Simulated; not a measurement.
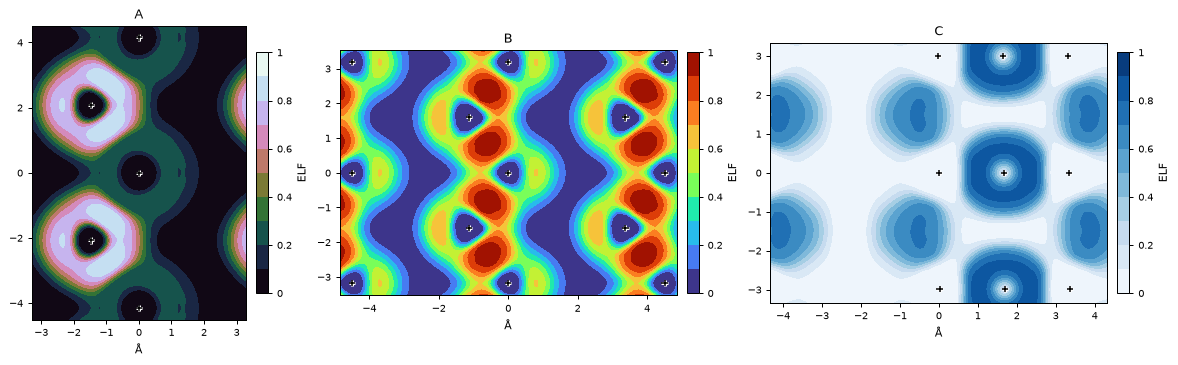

The ELF of 3 systems, each on a plane through atoms (crosses mark nuclei in the plane).

All numbers below come from DFT PBEsol, scalar-relativistic, plane waves, PAW.

System 1: InP, the (101) plane of the conventional cell. Space group F-43m.

System 2: BP, the (110) plane of the conventional cell. Space group F-43m.

```yaml
crystal:
  lattice:
    - [4.50281, 0.00000, 0.00000]
    - [0.00000, 0.00000, -4.50281]
    - [0.00000, 4.50281, 0.00000]
  atoms:
    - { symbol: B, position: [0.50000, 0.50000, 0.00000] }
    - { symbol: B, position: [0.00000, 0.50000, 0.50000] }
    - { symbol: B, position: [0.00000, 0.00000, 0.00000] }
    - { symbol: B, position: [0.50000, 0.00000, 0.50000] }
    - { symbol: P, position: [0.75000, 0.75000, 0.25000] }
    - { symbol: P, position: [0.25000, 0.75000, 0.75000] }
    - { symbol: P, position: [0.25000, 0.25000, 0.25000] }
    - { symbol: P, position: [0.75000, 0.25000, 0.75000] }
```

System 3: Al2O3, the (11̄0) plane of the standardised cell. Space group P1; a cell that goes back to a database of computed crystals (as listed there, or changed since), not necessarily the ambient phase.

```
Al O
1.0
     4.48219   -2.58669   -0.02146
     1.49554    2.58929    0.00271
    -0.02445    0.02252    7.95146
Al O
4 6
Cartesian
  4.4717 -2.5698 2.2830
  2.9784 0.0182 2.2951
  4.4623 -2.5685 5.6256
  2.9690 0.0195 5.6377
  1.4818 -0.8438 1.7032
  4.4707 -0.8425 1.6938
  1.4767 0.8795 6.2387
  4.4656 0.8808 6.2293
  2.9761 0.0096 3.9664
  1.4828 2.5976 3.9785
```

### Which map belongs to which system?

Panel A is system 1, InP: the plane holds In and P. In–P (2.55 Å): the ELF peaks at about 0.90 in the valence shell of P, 0.9 Å from its nucleus, and is about 0.55 at the midpoint. Panel B is system 2, BP: the plane holds B and P. B–P (1.95 Å): the ELF peaks at about 0.95 between the atoms (localised, covalent bonding). Panel C is system 3, Al2O3: the plane holds Al and O. Al–O (1.67 Å): the ELF peaks at about 0.85 in the valence shell of O, 0.6 Å from its nucleus, and is about 0.80 at the midpoint.

Cost: 3 timed runs behind this (PBEsol cell relaxation; inputs of 2 to 5 atoms) took 6.8 s to 4 min of wall time each, on one thread of various Arm Neoverse processors. Launch command of the longest: `dft run input.yaml --threads 1 --pin off --max-ram 2560MiB --backend cpu --events-out ev --progress --plain --runs-dir out`. The hosts were shared with other jobs. The program was a development build.
